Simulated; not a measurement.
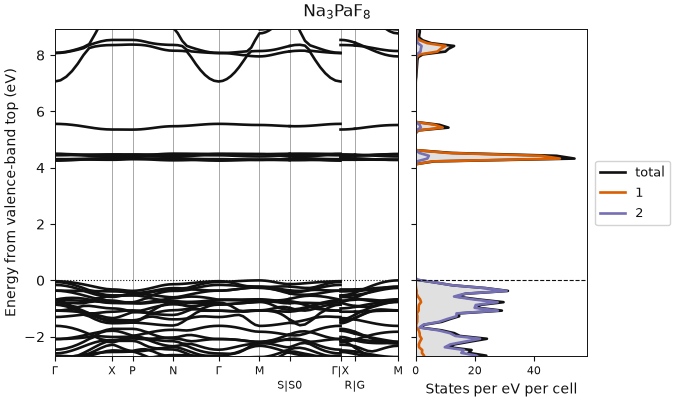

Band structure and density of states. Energies are counted from the top of the valence band. The partial curves are projected on Löwdin-orthogonalised atomic shells.

Structure: Na3PaF8, space group I4/mmm (No. 139), 12 atoms in the cell, Na3PaF8 type; a = 6.77 Å, b = 6.77 Å, c = 6.77 Å, α = 131.67°, β = 131.67°, γ = 70.74°.

Method: DFT PBE, scalar-relativistic, plane waves, PAW, no spin polarisation, 6×6×6 k mesh, 420 eV cutoff, Gaussian smearing of 0.05 eV.

The numbered curves are projections. Which is which? The candidates: F, Pa.

Answer. 1 is Pa; 2 is F.

Metal, semiconductor or insulator, and what is the gap?

Answer. An insulator. The gap along this path is 4.25 eV, from the valence-band top at M to the conduction-band bottom at Γ; the smallest direct gap, at M, is only slightly larger at 4.28 eV.

Spin-orbit coupling is left out, which matters for Pa.

The PBE single point behind this (12 atoms in its input) took 18 s of wall time on 8 threads (processor not recorded). The program was a development build.
